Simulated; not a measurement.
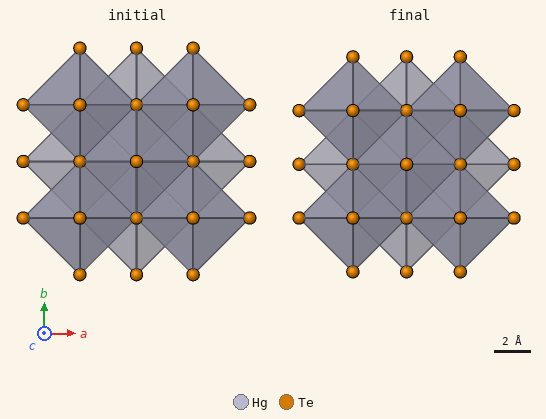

The structure of solid HgTe (set up in Fm-3m) before (left) and after (right) a relaxation, at one scale.

A polyhedral model of the conventional cell (4 times the calculation's cell), seen along the c axis. Lengths and directions refer to the drawn axes.

The run lets cell and atoms move.

Theory: Kohn-Sham DFT of a periodic cell, PBE with D4, built-in PAW.

Input file:
```yaml
crystal:
  lattice:
    - [0.0, 3.18, 3.18]
    - [3.18, 0.0, 3.18]
    - [3.18, 3.18, 0.0]
  atoms:
    - { symbol: Hg, position: [0.0, 0.0, 0.0] }
    - { symbol: Te, position: [0.5, 0.5, 0.5] }
hamiltonian:
  xc: pbe
  pseudopotentials: { kind: paw }
  dispersion: d4
kpoints:
  mp_grid: { grid: [7, 7, 7] }
scf:
  occupations: { method: fermi_dirac, width: 0.05 }
output:
  forces: true
  stress: true
  eigenvalues: true
  write_density: true
  write_potential: true
  elf: true
  volumetric_format: npy
relax:
  f_tol: 0.01
  max_steps: 40
  cell: { stress_tol: 0.05 }
```

Launched with:
```bash
dft run input.yaml --threads 2 --pin off --max-ram 5632MiB --backend cpu --events-out ev --progress --plain --runs-dir out
```

Question: What changed between the two?

Answer: The atoms keep their places relative to the cell (all moves are under 0.005 Å). The volume changes by −14.5 %, with a = b = c 6.360 → 6.036 Å (−5.1 %). Among the contacts that change: Hg–Te 3.180 → 3.018 Å. The space group stays Fm-3m (No. 225). The energy falls by 0.200 eV per cell of the calculation in 3 accepted moves (4 points after the start). All forces vanish by symmetry, so only the cell relaxes. Pressure: −5.79 GPa at the start and −0.01 GPa at the end. The SCF was repeated once at an unchanged geometry on a basis and grid sized afresh for the cell, which shifted the energy by 1.9 meV per cell of the calculation at most.

Timing: the PBE+D4 cell relaxation behind this (2 atoms in its input) took 4.5 s of wall time on 2 threads of Arm Neoverse V2, with a peak memory of 0.35 GiB. The host was shared with other jobs. The program was a development build.
